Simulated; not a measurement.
# MoS2: reference runs

Aim: a first look at MoS2 with PBEsol, on the cell as given and on a disturbed one.

Everything below comes from runs of the program. Logs are shortened: lines on timing, memory, paths and dates and some standing lists are left out, and cuts for length are marked.

**1. Starting point**

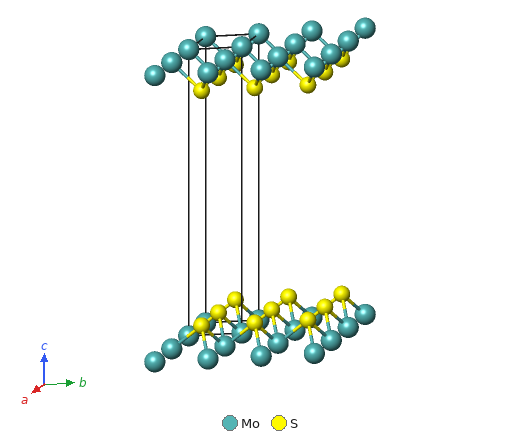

The structure, seen slightly off an axis (molybdenum teal, sulfur yellow).

**2. Single point, PBEsol**

The input, input.yaml:

```yaml
crystal:
  lattice:
    - [3.1841260822, 0.0, 0.0]
    - [-1.5920630411, 2.757534076, 0.0]
    - [0.0, 0.0, 17.33459995]
  atoms:
    - { symbol: Mo, position: [0.0, 0.0, 0.0] }
    - { symbol: S, position: [0.3333333333, 0.6666666667, 0.91050702] }
    - { symbol: S, position: [0.3333333333, 0.6666666667, 0.08949298] }
kpoints:
  mp_grid: { grid: [10, 10, 2] }
scf:
  occupations: { method: fermi_dirac, width: 0.05 }
hamiltonian:
  xc: pbesol
  pseudopotentials: { kind: all_electron, lapw: { basis_error: 0.001 } }
output:
  forces: true
  stress: true
  eigenvalues: true
  populations: true
```

Potentials or basis: all-electron LAPW, scalar-relativistic.

The run is started by

```console
$ dft run input.yaml --threads 2 --pin off --max-ram 8192MiB --backend cpu --events-out ev --progress --plain --runs-dir out
```

What it wrote:

```text
Warning: RAYON_NUM_THREADS=2 ignored (pool sized by the plan → 2); use --threads N
Mo: projections on atomic orbitals take those of the free atom 1s2 2s2 2p6 3s2 3p6 3d10 4s2 4p6 4d5 5s1, of charge +0.00 (hamiltonian.pseudopotentials.projection_atoms)
S: projections on atomic orbitals take those of the free atom 1s2 2s2 2p6 3s2 3p4, of charge +0.00 (hamiltonian.pseudopotentials.projection_atoms)
LAPW: plane waves up to 8.292 Å⁻¹, error target 1.0e-3 eV per atom; small_component_spin mean_spin; S in spheres of 1.068 Å, 14 of its electrons in bands, Dirac shells []; Mo in spheres of 1.338 Å, 30 of its electrons in bands, Dirac shells [] (how accurate: hamiltonian.pseudopotentials.lapw.basis_error, Limitations)
Engine: dft, x86_64-unknown-linux-gnu
Pseudopotentials: kind: all_electron
Pseudopotential: Mo, LAPW, valence charge 30, lapw/all_electron/scalar/gaussian/Mo, Koelling and Harmon's equation, gaussian nucleus
Pseudopotential: S, LAPW, valence charge 14, lapw/all_electron/scalar/gaussian/S, Koelling and Harmon's equation, gaussian nucleus
Functional definition: PBEsol
  exchange = pbesol_x
  correlation = pbesol_c
Crystal: 3 atoms, lattice volume = 152.204 Å³
Basis set: ecut = 261.94664049907317 eV, 1479 PW (Γ), exchange–correlation at level 2
Bands: 35, of which v1, the nominal top of the filled ones, is band 29 counted from 1 (28 counted from 0)
Symmetry: 12 space group operations
Space group: P-6m2 (ITA 187), of the structure as read, at distance tolerance 5.3e-5 Å
k-points: 28 of 200 (time reversal used)
Non-local potential: Mo, projectors of the file, none
Non-local potential: S, projectors of the file, none
Initial density: superposition of atomic densities (neutral atoms: chi_scale 0, normalization atom)
Initial wavefunctions: plane waves of lowest kinetic energy (no species holds an atomic orbital)
Functional: x = pbesol(κ = 0.804, μ = 0.12345679012345678), c = pbesol(β = 0.046)
iter 1 solved again at ethr=5.20e-3 eV; its pass at ethr=1.00e-1 eV (dr2=3.01e0 eV) is discarded
SCF iter   1: F=—  HF=-131814.659967 eV  |F-HF|=—  |Δ(HF+E_count)|=         —  Δρ=3.80e-2  dr2=3.01e0  ethr=5.20e-3  ⟨swp⟩=2.1  Hψ=6279  notcnv=0
preconditioner: auto → Resta (q_TF=auto, 2.323 Å⁻¹)  ε∞=2.6  [insulator: Δε(μ)=1.886 eV  Ē_g=10.156 eV  σ=0.050 eV  W_gap=1.00  n_scr=30 (ndim 8)  ℏωp=12.8 eV  f_vac=0.642  D(μ)=0.00/eV (n_scr^D=0)  ε∞_Penn≈2.6  vacuum switching on, ρ_ref=7.5e-3 e/Å³]
SCF iter   2: F=—  HF=-131814.422539 eV  |F-HF|=—  |Δ(HF+E_count)|=   2.37e-1  Δρ=3.30e-2  dr2=6.17e0  ethr=5.19e-3  ⟨swp⟩=3.1  Hψ=3062  notcnv=0
iter 3 solved again at ethr=3.30e-4 eV; its pass at ethr=5.19e-3 eV (dr2=1.91e-1 eV) is discarded
SCF iter   3: F=—  HF=-131813.293119 eV  |F-HF|=—  |Δ(HF+E_count)|=    1.13e0  Δρ=1.09e-2  dr2=1.91e-1  ethr=3.30e-4  ⟨swp⟩=2.1  Hψ=4854  notcnv=0
SCF iter   4: F=—  HF=-131813.218962 eV  |F-HF|=—  |Δ(HF+E_count)|=         —  Δρ=2.33e-3  dr2=2.03e-2  ethr=3.28e-4  ⟨swp⟩=3.0  Hψ=3172  notcnv=0
the basis was enlarged: its passes take 997.9 KiB over the memory plan, 2 of 2 planned eigensolver slots
SCF iter   5: F=—  HF=-131813.215777 eV  |F-HF|=—  |Δ(HF+E_count)|=   3.19e-3  Δρ=9.01e-4  dr2=2.20e-3  ethr=3.49e-5  ⟨swp⟩=3.0  Hψ=3029  notcnv=0
SCF iter   6: F=—  HF=-131813.215748 eV  |F-HF|=—  |Δ(HF+E_count)|=   2.92e-5  Δρ=3.22e-4  dr2=2.97e-4  ethr=3.80e-6  ⟨swp⟩=2.1  Hψ=2754  notcnv=0
SCF iter   7: F=—  HF=-131813.215756 eV  |F-HF|=—  |Δ(HF+E_count)|=   7.79e-6  Δρ=3.54e-5  dr2=5.77e-6  ethr=5.11e-7  ⟨swp⟩=3.0  Hψ=2935  notcnv=0
SCF iter   8: F=—  HF=-131813.215759 eV  |F-HF|=—  |Δ(HF+E_count)|=   3.28e-6  Δρ=1.87e-5  dr2=1.44e-6  ethr=9.94e-9  ⟨swp⟩=3.0  Hψ=2991  notcnv=0
SCF iter   9: F=-131813.215759 eV  HF=-131813.215759 eV  |F-HF|=2.11e-8  |Δ(HF+E_count)|=   1.58e-7  Δρ=2.03e-6  dr2=9.62e-9  ethr=2.48e-9  ⟨swp⟩=3.0  Hψ=2916  notcnv=0
SCF 1 converged in 9 iterations: F = -131813.215759 eV  dr2 = 9.62e-9
SCF converged after 9 iterations
Free energy (F): -131813.215759 eV
Harris-Foulkes:  -131813.215759 eV  (|F-HF|=2.11e-8)
Internal energy: -131813.215759 eV  (E = F + TS)
E sigma→0 (E₀):  -131813.215759 eV
Fermi energy:    1.042346 eV
--- Per-component energies (eV) ---
  E_band       = -7457.819715
  E_kinetic    = 135888.361983
  E_xc         = -4672.382470
  E_electrostatic = -263029.195272  (all electrons and nuclei)
  E_smearing   = -0.000000  (= −TS)
  E_closure    = 0.000000  (closes the sum)
  E_atoms      = -131789.879735  (free atoms, spherical and without spin; not in F)
  Σ components = -131813.215759   (vs F -131813.215759, Δ=0.00e0)
  Basis errors (estimates in eV, not in F): energy 4.8e-4 per atom: plane waves 4.4e-4 (2.6e-4 summed), levels above the bands 5.8e-48, relativity 1.4e-8, radial functions 4.6e-5, core shells 2.9e-7; eigenvalues (radial functions only) 2.4e-6; not estimated: angular momenta, meshes, grids; target (lapw.basis_error) 1.0e-3; muffin-tin radii S 1.068 Å, Mo 1.338 Å
--- Forces (eV/Å), atoms counted from 1 ---
  atom   1  Mo     0.00000000     0.00000000     0.00000000
  atom   2  S     -0.00000000    -0.00000000     0.14789103
  atom   3  S     -0.00000000    -0.00000000    -0.14789103
  max |Σ_I F_I| component: 3.70e-17 eV/Å
--- Stress (GPa, compression-positive) ---
       -1.479785       0.000000       0.000000
        0.000000      -1.479785       0.000000
        0.000000       0.000000      -0.482281
  P = ⅓ Tr σ = -1.1473 GPa (-11.473 kbar)
--- Band table (eV; the first three rows and the last of 28) ---
  k-point 0: bands = ["-375.2498", "-375.2307", "-375.2307", "-217.4130", "-217.4130", "-217.4001", "-217.3914", "-217.3914", "-204.6634", "-204.6634", "-149.7394", "-149.7394", "-149.7394", "-149.7394", "-149.6838", "-149.6838", "-60.6001", "-34.7714", "-34.5592", "-34.5592", "-13.9395", "-12.5808", "-5.4927", "-2.5122", "-2.5122", "-1.5668", "-1.3837", "-1.3837", "0.2010", "2.9279", "2.9279", "3.2215", "3.2215", "5.6249", "5.9819"]
  k-point 1: bands = ["-375.2498", "-375.2307", "-375.2307", "-217.4130", "-217.4130", "-217.4001", "-217.3914", "-217.3914", "-204.6634", "-204.6634", "-149.7394", "-149.7394", "-149.7394", "-149.7394", "-149.6838", "-149.6838", "-60.6001", "-34.7714", "-34.5592", "-34.5592", "-13.9395", "-12.5808", "-5.4927", "-2.5122", "-2.5122", "-1.5668", "-1.3837", "-1.3837", "0.2010", "2.9279", "2.9279", "3.2215", "3.2215", "5.7344", "5.7772"]
  k-point 2: bands = ["-375.2498", "-375.2307", "-375.2307", "-217.4130", "-217.4130", "-217.4001", "-217.3914", "-217.3914", "-204.6634", "-204.6634", "-149.7394", "-149.7394", "-149.7394", "-149.7394", "-149.6838", "-149.6838", "-60.5965", "-34.7642", "-34.5961", "-34.5676", "-13.7914", "-12.5217", "-5.3274", "-2.8315", "-2.3572", "-2.2361", "-1.6128", "-0.9416", "0.1150", "2.7528", "2.8451", "3.0540", "3.1846", "5.8848", "6.1739"]
  k-point 27: bands = ["-375.2498", "-375.2307", "-375.2307", "-217.4130", "-217.4130", "-217.4001", "-217.3914", "-217.3914", "-204.6634", "-204.6634", "-149.7394", "-149.7394", "-149.7394", "-149.7394", "-149.6838", "-149.6838", "-60.5582", "-34.8592", "-34.7752", "-34.6869", "-11.8284", "-11.7130", "-5.2176", "-4.7021", "-3.6871", "-3.3223", "-2.8066", "-1.8285", "0.0067", "1.9347", "3.2807", "3.5911", "4.9906", "7.2892", "7.9822"]
--- Löwdin populations: 3 sites ---
  site symbol       q [e]
     0     Mo     41.6678
     1      S     16.0642
     2      S     16.0642
  spilling = 0.002753 (of n_electrons = 74.000000)
```

Wall time 16 s (2 threads of Intel Xeon 6975P-C (Granite Rapids), shared host); peak memory 0.5 GiB.

What came out:

```
Free energy            : -131813.2158 eV
Largest force          : 0.148 eV/Å
Band gap on the k mesh : 1.73 eV, indirect (least direct gap 1.93 eV)
```

Forces in eV/Å, atoms in the order of the input:
```
Mo   0.000  0.000  0.000
S    0.000  0.000  0.148
S    0.000  0.000 -0.148
```

Stress tensor (GPa, compression positive):
```
-1.48  0.00  0.00
 0.00 -1.48  0.00
 0.00  0.00 -0.48
```

Levels at points of the mesh, in eV from the valence-band top:
| k point | band 25 | band 26 | band 27 | band 28 | band 29 | band 30 | band 31 | band 32 | band 33 | band 34 |
| --- | --- | --- | --- | --- | --- | --- | --- | --- | --- | --- |
| (0.00, 0.00, 0.00) | -2.71 | -1.77 | -1.58 | -1.58 | 0.00 | 2.73 | 2.73 | 3.02 | 3.02 | 5.42 |
| (0.00, 0.00, -0.50) | -2.71 | -1.77 | -1.58 | -1.58 | 0.00 | 2.73 | 2.73 | 3.02 | 3.02 | 5.53 |
| (0.00, -0.50, 0.00) | -4.13 | -3.25 | -1.86 | -1.03 | -0.68 | 2.19 | 2.72 | 3.83 | 4.32 | 6.05 |
| (0.00, -0.50, -0.50) | -4.13 | -3.25 | -1.86 | -1.03 | -0.68 | 2.19 | 2.72 | 3.83 | 4.32 | 6.05 |

A k mesh can miss the band edges.

**3. Single point, PBEsol (atoms moved at random, drawn with an rms of 0.05 Å)**

input.yaml, as its differences from that of step 2:

```diff
@@ -6,5 +6,5 @@
   atoms:
-    - { symbol: Mo, position: [0.0, 0.0, 0.0] }
-    - { symbol: S, position: [0.3333333333, 0.6666666667, 0.91050702] }
-    - { symbol: S, position: [0.3333333333, 0.6666666667, 0.08949298] }
+    - { symbol: Mo, position: [0.002899, -0.01384, -0.000474] }
+    - { symbol: S, position: [0.331386, 0.661075, 0.910555] }
+    - { symbol: S, position: [0.321736, 0.655181, 0.089526] }
 kpoints:
```

Potentials or basis: all-electron LAPW, scalar-relativistic.

The run is started by

```console
$ dft run input.yaml --threads 2 --pin off --max-ram 8192MiB --backend cpu --events-out ev --progress --plain --runs-dir out
```

What it wrote:

```text
Warning: RAYON_NUM_THREADS=2 ignored (pool sized by the plan → 2); use --threads N
Mo: projections on atomic orbitals take those of the free atom 1s2 2s2 2p6 3s2 3p6 3d10 4s2 4p6 4d5 5s1, of charge +0.00 (hamiltonian.pseudopotentials.projection_atoms)
S: projections on atomic orbitals take those of the free atom 1s2 2s2 2p6 3s2 3p4, of charge +0.00 (hamiltonian.pseudopotentials.projection_atoms)
LAPW: plane waves up to 8.421 Å⁻¹, error target 1.0e-3 eV per atom; small_component_spin mean_spin; S in spheres of 1.054 Å, 14 of its electrons in bands, Dirac shells []; Mo in spheres of 1.318 Å, 30 of its electrons in bands, Dirac shells [] (how accurate: hamiltonian.pseudopotentials.lapw.basis_error, Limitations)
[... 7 set-up lines as earlier in the session ...]
Crystal: 3 atoms, lattice volume = 152.204 Å³
Basis set: ecut = 270.1917055560784 eV, 1589 PW (Γ), exchange–correlation at level 2
Bands: 35, of which v1, the nominal top of the filled ones, is band 29 counted from 1 (28 counted from 0)
Symmetry: 1 space group operations
Space group: P1 (ITA 1), of the structure as read, at distance tolerance 5.3e-5 Å
k-points: 104 of 200 (time reversal used)
[... 5 set-up lines as earlier in the session ...]
iter 1 solved again at ethr=5.46e-3 eV; its pass at ethr=1.00e-1 eV (dr2=3.17e0 eV) is discarded
SCF iter   1: F=—  HF=-131814.639092 eV  |F-HF|=—  |Δ(HF+E_count)|=         —  Δρ=3.89e-2  dr2=3.17e0  ethr=5.46e-3  ⟨swp⟩=2.1  Hψ=23328  notcnv=0
preconditioner: auto → Resta (q_TF=auto, 2.323 Å⁻¹)  ε∞=2.6  [insulator: Δε(μ)=1.825 eV  Ē_g=10.155 eV  σ=0.050 eV  W_gap=1.00  n_scr=30 (ndim 8)  ℏωp=12.8 eV  f_vac=0.643  D(μ)=0.00/eV (n_scr^D=0)  ε∞_Penn≈2.6  vacuum switching on, ρ_ref=7.5e-3 e/Å³]
SCF iter   2: F=—  HF=-131814.360251 eV  |F-HF|=—  |Δ(HF+E_count)|=   2.79e-1  Δρ=3.27e-2  dr2=6.04e0  ethr=5.46e-3  ⟨swp⟩=3.1  Hψ=11356  notcnv=0
iter 3 solved again at ethr=3.45e-4 eV; its pass at ethr=5.46e-3 eV (dr2=2.00e-1 eV) is discarded
SCF iter   3: F=—  HF=-131813.272783 eV  |F-HF|=—  |Δ(HF+E_count)|=    1.09e0  Δρ=1.12e-2  dr2=1.99e-1  ethr=3.45e-4  ⟨swp⟩=2.1  Hψ=18007  notcnv=0
SCF iter   4: F=—  HF=-131813.199084 eV  |F-HF|=—  |Δ(HF+E_count)|=         —  Δρ=2.42e-3  dr2=2.61e-2  ethr=3.43e-4  ⟨swp⟩=3.0  Hψ=11811  notcnv=0
the basis was enlarged: its passes take 226.1 KiB over the memory plan, 2 of 2 planned eigensolver slots
SCF iter   5: F=—  HF=-131813.199684 eV  |F-HF|=—  |Δ(HF+E_count)|=   6.00e-4  Δρ=1.66e-3  dr2=4.03e-2  ethr=4.50e-5  ⟨swp⟩=3.0  Hψ=11633  notcnv=0
SCF iter   6: F=—  HF=-131813.195548 eV  |F-HF|=—  |Δ(HF+E_count)|=   4.14e-3  Δρ=7.75e-4  dr2=1.91e-3  ethr=4.50e-5  ⟨swp⟩=3.0  Hψ=11192  notcnv=0
SCF iter   7: F=—  HF=-131813.195486 eV  |F-HF|=—  |Δ(HF+E_count)|=   6.21e-5  Δρ=1.66e-4  dr2=9.75e-5  ethr=3.29e-6  ⟨swp⟩=2.2  Hψ=10245  notcnv=0
SCF iter   8: F=—  HF=-131813.195511 eV  |F-HF|=—  |Δ(HF+E_count)|=   2.46e-5  Δρ=5.09e-5  dr2=7.00e-6  ethr=1.68e-7  ⟨swp⟩=3.0  Hψ=10957  notcnv=0
SCF iter   9: F=—  HF=-131813.195514 eV  |F-HF|=—  |Δ(HF+E_count)|=   2.98e-6  Δρ=9.83e-6  dr2=2.78e-7  ethr=1.21e-8  ⟨swp⟩=3.0  Hψ=10935  notcnv=0
SCF iter  10: F=-131813.195514 eV  HF=-131813.195514 eV  |F-HF|=2.88e-8  |Δ(HF+E_count)|=   1.99e-7  Δρ=3.04e-6  dr2=2.86e-8  ethr=4.79e-10  ⟨swp⟩=3.0  Hψ=10998  notcnv=0
SCF 1 converged in 10 iterations: F = -131813.195514 eV  dr2 = 2.86e-8
SCF converged after 10 iterations
Free energy (F): -131813.195514 eV
Harris-Foulkes:  -131813.195514 eV  (|F-HF|=2.88e-8)
Internal energy: -131813.195514 eV  (E = F + TS)
E sigma→0 (E₀):  -131813.195514 eV
Fermi energy:    1.043028 eV
--- Per-component energies (eV) ---
  E_band       = -7457.755514
  E_kinetic    = 135888.485542
  E_xc         = -4672.400056
  E_electrostatic = -263029.281000  (all electrons and nuclei)
  E_smearing   = -0.000000  (= −TS)
  E_closure    = 0.000000  (closes the sum)
  E_atoms      = -131789.879735  (free atoms, spherical and without spin; not in F)
  Σ components = -131813.195514   (vs F -131813.195514, Δ=0.00e0)
  Basis errors (estimates in eV, not in F): energy 4.8e-4 per atom: plane waves 4.4e-4 (2.6e-4 summed), levels above the bands 4.7e-48, relativity 8.9e-9, radial functions 4.3e-5, core shells 4.5e-7; eigenvalues (radial functions only) 1.9e-6; not estimated: angular momenta, meshes, grids; target (lapw.basis_error) 1.0e-3; muffin-tin radii S 1.054 Å, Mo 1.318 Å
--- Forces (eV/Å), atoms counted from 1 ---
  atom   1  Mo    -0.78348822     0.30135120     0.25637557
  atom   2  S      0.30384457    -0.22041217    -0.00609257
  atom   3  S      0.47964171    -0.08093819    -0.25029746
  max |Σ_I F_I| component: 1.45e-5 eV/Å
--- Stress (GPa, compression-positive) ---
       -1.346748      -0.247564       0.294402
       -0.247564      -1.538095       0.224909
        0.294402       0.224909      -0.400169
  P = ⅓ Tr σ = -1.0950 GPa (-10.950 kbar)
--- Band table (eV; the first three rows and the last of 104) ---
  k-point 0: bands = ["-375.2468", "-375.2296", "-375.2256", "-217.4115", "-217.4083", "-217.3973", "-217.3898", "-217.3866", "-204.6672", "-204.6585", "-149.7438", "-149.7427", "-149.7349", "-149.7340", "-149.6883", "-149.6778", "-60.5987", "-34.7719", "-34.5640", "-34.5520", "-13.9400", "-12.5807", "-5.4936", "-2.5568", "-2.4675", "-1.6331", "-1.5004", "-1.1933", "0.2015", "2.7065", "3.1105", "3.1521", "3.3143", "5.6265", "5.9818"]
  k-point 1: bands = ["-375.2468", "-375.2296", "-375.2256", "-217.4115", "-217.4083", "-217.3973", "-217.3898", "-217.3866", "-204.6672", "-204.6585", "-149.7438", "-149.7427", "-149.7349", "-149.7340", "-149.6883", "-149.6778", "-60.5987", "-34.7719", "-34.5640", "-34.5520", "-13.9400", "-12.5807", "-5.4936", "-2.5568", "-2.4675", "-1.6331", "-1.5003", "-1.1933", "0.2015", "2.7065", "3.1105", "3.1521", "3.3143", "5.7365", "5.7780"]
  k-point 2: bands = ["-375.2468", "-375.2296", "-375.2256", "-217.4115", "-217.4083", "-217.3973", "-217.3898", "-217.3866", "-204.6672", "-204.6585", "-149.7438", "-149.7427", "-149.7349", "-149.7340", "-149.6883", "-149.6778", "-60.5951", "-34.7646", "-34.5942", "-34.5671", "-13.7925", "-12.5206", "-5.3294", "-2.8497", "-2.3427", "-2.2298", "-1.6507", "-0.9048", "0.1209", "2.6256", "2.8361", "3.0488", "3.3165", "5.8850", "6.1734"]
  k-point 103: bands = ["-375.2468", "-375.2296", "-375.2256", "-217.4115", "-217.4083", "-217.3973", "-217.3898", "-217.3866", "-204.6672", "-204.6585", "-149.7438", "-149.7427", "-149.7349", "-149.7340", "-149.6883", "-149.6778", "-60.5606", "-34.9441", "-34.6942", "-34.6397", "-12.0220", "-11.8985", "-5.6809", "-4.5805", "-3.8767", "-2.9709", "-1.7427", "-0.8058", "-0.5555", "2.3548", "2.9119", "4.1618", "4.4876", "6.3108", "7.9681"]
--- Löwdin populations: 3 sites ---
  site symbol       q [e]
     0     Mo     41.6684
     1      S     16.0615
     2      S     16.0662
  spilling = 0.002756 (of n_electrons = 74.000000)
```

It took 73 s on 2 threads of Intel Xeon 6975P-C (Granite Rapids), shared host; peak memory 0.91 GiB.

Results:

| Quantity | Value |
| --- | --- |
| Free energy | -131813.1955 eV |
| Largest force | 0.878 eV/Å |
| Band gap on the k mesh | 1.72 eV, indirect (least direct gap 1.91 eV) |

Forces in eV/Å, atoms in the order of the input:
```
Mo  -0.783  0.301  0.256
S    0.304 -0.220 -0.006
S    0.480 -0.081 -0.250
```

Levels at points of the mesh, in eV from the valence-band top:
```csv
k point,band 27,band 28,band 29,band 30,band 31,band 32
"(0.00, 0.00, 0.00)",-1.70,-1.39,0.00,2.50,2.91,2.95
"(0.00, 0.00, -0.50)",-1.70,-1.39,0.00,2.50,2.91,2.95
"(0.00, -0.50, 0.00)",-1.84,-1.09,-0.60,2.20,2.72,3.71
"(0.00, -0.50, -0.50)",-1.84,-1.09,-0.60,2.20,2.72,3.71
"(-0.50, 0.00, 0.00)",-1.81,-1.08,-0.59,2.21,2.72,3.69
"(-0.50, 0.00, -0.50)",-1.81,-1.08,-0.59,2.21,2.72,3.69
"(-0.50, -0.50, 0.00)",-1.94,-1.01,-0.76,2.15,2.71,3.96
"(-0.50, -0.50, -0.50)",-1.94,-1.01,-0.76,2.15,2.71,3.96
```

A k mesh can miss the band edges.
